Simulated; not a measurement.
Single-point calculation, with input and output: Fe

The run: single-point calculation of Fe (2 atoms in the cell). Method and program: DFT, PBEsol, PAW with the program's default frozen-core files, scalar-relativistic, spin-polarised.

The structure derives from a Materials Project entry. It belongs to a series of runs on one base structure; here: free moments from the typed start, PAW files. Figures and captions count atoms from 1; the log counts them from 0 in places.

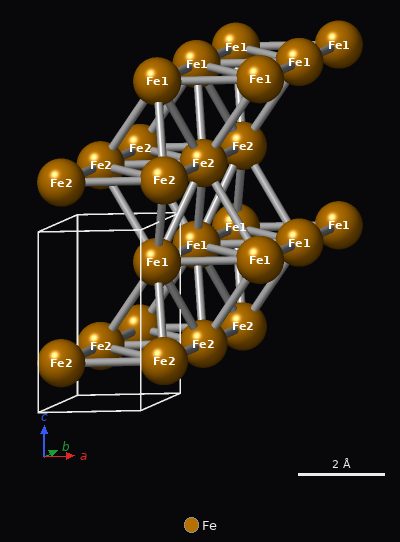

**Figure 1.** The structure as given in the input (ball-and-stick view of the cell of the calculation, repeated 2 × 3 × 2, seen slightly off an axis; atoms are numbered from 1 in the order of the input). Near neighbours in the crystal (not all of them lie inside the picture): Fe has 12 Fe at 2.42 to 2.69 Å.

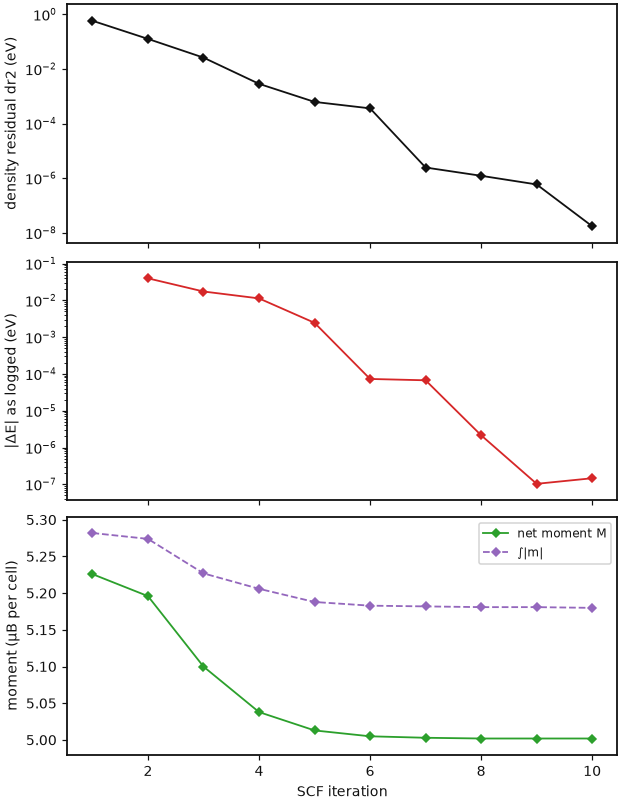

**Figure 2.** Convergence of the self-consistent field: density residual dr2, size of the energy change and magnetic moment against the SCF iteration. The residual falls at every step. The net moment goes from 5.2 to 5.0 μB per cell.

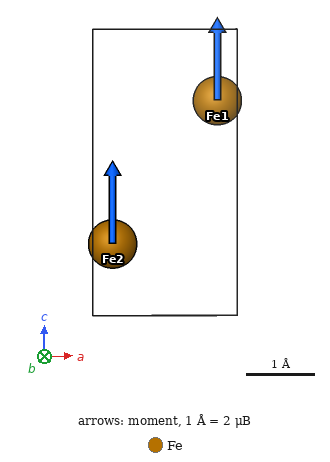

**Figure 3.** Magnetic moments of the sites as blue arrows (ball-and-stick view of the cell of the calculation, along the b axis; atoms are numbered from 1 in the order of the input); small moments hardly show. The run is collinear, so the axis drawn is arbitrary. Site moments: Fe1, Fe2 (2.51 μB). They are counted near the atoms and needn't add up to the moment of the cell.

The input and output of the run follow.

### Input file
```yaml
crystal:
  lattice:
    - [2.4153734936, 0.0, 0.0]
    - [1.2012560615, 2.3586740141, 0.0]
    - [0.0072576999, -0.0001609533, 4.2730867543]
  atoms:
    - { symbol: Fe, position: [0.86300463, 0.77051534, 0.7500009], spin: 3.0 }
    - { symbol: Fe, position: [0.13699537, 0.22948466, 0.2499991], spin: 3.0 }
magnetization:
  spin_polarized: true
kpoints:
  mp_grid: { grid: [12, 11, 6] }
scf:
  occupations: { method: fermi_dirac, width: 0.05 }
  lower_state_search: "off"
hamiltonian:
  xc: pbesol
  pseudopotentials: { kind: paw }
output:
  forces: true
  stress: true
  eigenvalues: true
```

Run as:
```bash
dft run input.yaml --threads 2 --pin off --max-ram 4096MiB --backend cpu --events-out ev --progress --plain --runs-dir out
```

### The program's output
```
Engine: dft, aarch64-unknown-linux-gnu
Pseudopotentials: kind: paw
Pseudopotential: Fe, paw, valence charge 16, recommended cutoff 420 eV (normal), Fe.paw
Functional definition: PBEsol
  exchange = pbesol_x
  correlation = pbesol_c
Crystal: 2 atoms, lattice volume = 24.344 Å³
Basis set: ecut = 420 eV, 467 PW (Γ), exchange–correlation on 36×36×60 points (8 copies of the dense FFT grid, shifted against one another)
Bands: 23, of which v1, the nominal top of the filled ones, is band 16 counted from 1 (15 counted from 0)
Symmetry: 2 space group operations
Space group: P-1 (ITA 2), of the structure as read, at distance tolerance 2.9e-5 Å
Magnetic group: BNS 2.4 (UNI 4), of the structure as read, at distance tolerance 2.9e-5 Å
k-points: 398 of 792
Non-local potential: Fe, projectors of the file, l = 0: 3, l = 1: 2, l = 2: 3, l = 3: 1
PAW form: soft (Blöchl's): semilocal exchange-correlation on the pseudo side does not see the compensation charge
PAW frozen core: Fe, regenerated for the run's functional, and the local potential with it (the file was generated under x = pbe(κ = 0.804, μ = 0.2195149727645171), c = pbe(β = 0.06672455060314922))
PAW one-centre angular grid: Fe, 590 points (default); XC on 64 Gauss nodes
Initial density: superposition of atomic densities (chi_scale 0.1, normalization cell)
Starting moments: Σ|m| = 6 μB on 2 of 2 sites
Initial wavefunctions: pseudopotential atomic-orbital guess
Functional: x = pbesol(κ = 0.804, μ = 0.12345679012345678), c = pbesol(β = 0.046)
iter 1 solved again at ethr=1.82e-3 eV; its pass at ethr=3.10e-3 eV (dr2=5.82e-1 eV) is discarded
SCF iter   1: F=—  HF=-8897.242024 eV  |F-HF|=—  |Δ(HF+E_count)|=         —  Δρ=3.80e-2 (↑3.73e-2 ↓3.80e-2)  dr2=5.82e-1  dr2_m=8.68e-2  M=5.226 μB ∫|m|=5.282 μB  β_m=0.30  ethr=1.82e-3  ⟨swp⟩=1.0  Hψ=91659  notcnv=0
Mixer restart at iter 1: flushing history
preconditioner: auto → none  [metal: Δε(μ)=0.002 eV  Ē_g=8.441 eV  σ=0.050 eV  W_gap=0.01  n_scr=4 (ndim 8)  ℏωp=30.1 eV  f_vac=0.000  D(μ)=2.14/eV (n_scr^D=26)  sad-step TF]
spin-set hold released at iteration 1 (the charge has settled, or the pull on large starting moments outlasts its swing): the magnetisation degrees of freedom join the quasi-Newton model from the next iteration; the mixer history was flushed
SCF iter   2: F=—  HF=-8897.202367 eV  |F-HF|=—  |Δ(HF+E_count)|=   3.97e-2  Δρ=2.38e-2 (↑1.76e-2 ↓2.38e-2)  dr2=1.26e-1  dr2_m=4.73e-2  M=5.196 μB ∫|m|=5.274 μB  β_m=0.46  ethr=1.82e-3  ⟨swp⟩=2.4  Hψ=26959  notcnv=0
SCF iter   3: F=—  HF=-8897.219782 eV  |F-HF|=—  |Δ(HF+E_count)|=   1.74e-2  Δρ=1.04e-2 (↑8.74e-3 ↓1.04e-2)  dr2=2.60e-2  dr2_m=1.10e-2  M=5.100 μB ∫|m|=5.227 μB  β_m=0.53  ethr=3.93e-4  ⟨swp⟩=2.0  Hψ=26845  notcnv=0  defer=3
SCF iter   4: F=—  HF=-8897.231052 eV  |F-HF|=—  |Δ(HF+E_count)|=   1.13e-2  Δρ=3.14e-3 (↑2.73e-3 ↓3.14e-3)  dr2=2.85e-3  dr2_m=6.30e-4  M=5.038 μB ∫|m|=5.206 μB  β_m=0.76  ethr=8.13e-5  ⟨swp⟩=2.2  Hψ=31075  notcnv=0  defer=42
SCF iter   5: F=—  HF=-8897.233501 eV  |F-HF|=—  |Δ(HF+E_count)|=   2.45e-3  Δρ=1.83e-3 (↑1.83e-3 ↓8.23e-4)  dr2=6.20e-4  dr2_m=2.34e-4  M=5.013 μB ∫|m|=5.188 μB  β_m=0.76  ethr=8.91e-6  ⟨swp⟩=2.0  Hψ=31880  notcnv=0  defer=261
SCF iter   6: F=—  HF=-8897.233574 eV  |F-HF|=—  |Δ(HF+E_count)|=   7.30e-5  Δρ=1.18e-3 (↑1.18e-3 ↓4.27e-4)  dr2=3.60e-4  dr2_m=4.91e-5  M=5.005 μB ∫|m|=5.183 μB  β_m=0.88  ethr=1.94e-6  ⟨swp⟩=1.0  Hψ=18686  notcnv=0  defer=261
SCF iter   7: F=—  HF=-8897.233507 eV  |F-HF|=—  |Δ(HF+E_count)|=   6.71e-5  Δρ=1.72e-4 (↑1.72e-4 ↓1.20e-4)  dr2=2.45e-6  dr2_m=3.47e-6  M=5.003 μB ∫|m|=5.182 μB  β_m=0.89  ethr=1.13e-6  ⟨swp⟩=2.1  Hψ=22571  notcnv=0  defer=261
SCF iter   8: F=—  HF=-8897.233505 eV  |F-HF|=—  |Δ(HF+E_count)|=   2.15e-6  Δρ=4.43e-5 (↑1.77e-5 ↓4.43e-5)  dr2=1.22e-6  dr2_m=9.42e-8  M=5.002 μB ∫|m|=5.181 μB  β_m=0.82  ethr=7.66e-9  ⟨swp⟩=2.0  Hψ=30563  notcnv=0  defer=261
SCF iter   9: F=—  HF=-8897.233505 eV  |F-HF|=—  |Δ(HF+E_count)|=   1.03e-7  Δρ=1.90e-5 (↑1.38e-5 ↓1.90e-5)  dr2=5.88e-7  dr2_m=1.72e-8  M=5.002 μB ∫|m|=5.181 μB  β_m=0.67  ethr=3.81e-9  ⟨swp⟩=2.0  Hψ=23913  notcnv=0  defer=261
SCF iter  10: F=-8897.233505 eV  HF=-8897.233505 eV  |F-HF|=1.41e-8  |Δ(HF+E_count)|=   1.46e-7  Δρ=4.28e-6 (↑3.68e-6 ↓4.28e-6)  dr2=1.73e-8  dr2_m=2.27e-9  M=5.002 μB ∫|m|=5.180 μB  ethr=3.13e-10  ⟨swp⟩=3.7  Hψ=65756  notcnv=0
SCF 1 converged in 10 iterations: F = -8897.233505 eV  dr2 = 1.73e-8
  greatest PAW one-centre occupation: 1.002 electrons in one spin orbital (limit 2), on the Fe atom at site 1 (counted from 0), in its partial waves of l = 1
SCF converged after 10 iterations
Magnetization: 5.0023 μB (18.5012 up, 13.4988 down)
Absolute magnetization: 5.1805 μB (∫|ρ↑−ρ↓|, with the PAW one-centre terms)
Spin contamination: 0.0766 ħ² per cell (⟨S²⟩ above its minimum at these occupations)
Per-site moments (μB) at R_I (Å): [(2.5124838790539985, 0.99634156611), (2.512483879053997, 0.99634156611)]
Free energy (F): -8897.233505 eV
Harris-Foulkes:  -8897.233505 eV  (|F-HF|=1.41e-8)
Internal energy: -8897.216330 eV  (E = F + TS)
E sigma→0 (E₀):  -8897.224917 eV
Entropy (-TS):   -0.017174 eV (-8.587 meV/atom)
Fermi energy:    17.088558 eV
--- Per-component energies (eV) ---
  E_band       = -467.268222
  E_kinetic    = 697.561384
  E_local      = -4310.625487  (includes V_loc(G=0)·N_el)
  E_nonlocal   = 443.571406
  E_hartree    = 1800.417072
  E_xc         = -232.500738
  E_vxc        = -300.547027  (∫ρ·V_xc dr)
  E_paw        = -2671.932448  (= ΣΔE_a)
  E_vpaw       = -598.063783  (= ΣTr[D̂ρ^β])
  E_aug_tail   = 0.001691  (compensation charges beyond the density's cutoff)
  E_ewald      = -4624.067613
  E_core_change = 0.358403  (= ΣΔE_core)
  E_smearing   = -0.017174  (= −TS)
  E_closure    = 0.000000  (closes the sum)
  Σ components = -8897.233505   (vs F -8897.233505, Δ=0.00e0)
--- Forces (eV/Å), atoms counted from 1 ---
  atom   1  Fe    -0.02828007     0.07211248     0.00024752
  atom   2  Fe     0.02828007    -0.07211248    -0.00024752
  max |Σ_I F_I| component: 0.00e0 eV/Å
--- Stress (GPa, compression-positive) ---
      -11.966996      -0.225734       0.063205
       -0.225733     -12.474263      -0.002213
        0.063204      -0.002217     -11.168715
  P = ⅓ Tr σ = -11.8700 GPa (-118.700 kbar)
--- Band table (eV; the first three rows and the last of 796) ---
  k-point 0 ↑: bands = ["-70.8604", "-70.8085", "-37.1673", "-36.9355", "-36.8689", "-36.8525", "-36.7883", "-36.7794", "8.6168", "12.2249", "14.1766", "14.2510", "14.9738", "14.9839", "15.3438", "15.3977", "15.8851", "16.1018", "16.5854", "16.6561", "22.6887", "34.9530", "39.1262"]
  k-point 1 ↑: bands = ["-70.8570", "-70.8120", "-37.1469", "-36.9330", "-36.8730", "-36.8720", "-36.7877", "-36.7800", "8.8673", "12.1334", "14.1747", "14.2331", "14.8828", "15.0965", "15.2652", "15.3242", "15.8055", "15.9885", "16.1640", "16.5492", "24.0136", "35.2508", "37.3359"]
  k-point 2 ↑: bands = ["-70.8475", "-70.8215", "-37.0911", "-36.9449", "-36.9061", "-36.8840", "-36.7861", "-36.7816", "9.5857", "11.6523", "14.1997", "14.2211", "14.6541", "14.6593", "15.1587", "15.1990", "15.4750", "16.1579", "16.2503", "16.2633", "26.8558", "33.8803", "36.1293"]
  k-point 397 ↓: bands = ["-67.8646", "-67.8375", "-34.3765", "-34.3290", "-34.1665", "-34.1105", "-34.0402", "-33.9912", "13.8765", "14.5389", "14.8837", "15.8621", "17.0071", "17.3623", "17.9569", "19.0102", "19.1739", "19.4889", "20.1078", "22.5437", "26.1463", "26.8649", "30.6302"]
```

### Key numbers

```csv
quantity,value
outcome,converged
space group (tolerance 0.01 Å),P-1 (2)
electrons treated,32
free energy,−8897.2335 eV
Fermi energy,17.089 eV
net moment of the cell,5.00 μB
integrated absolute moment,5.18 μB
pressure,−11.87 GPa
largest force (length of the vector),0.077 eV/Å
hardware,"2 threads of Arm Neoverse V1, 24 GiB of memory available, shared host"
wall time,16 s (CPU time 31 s)
peak memory,0.56 GiB
```

### Notes

The cell is under a tension of 11.9 GPa at this level, so it is not at its volume of zero pressure.
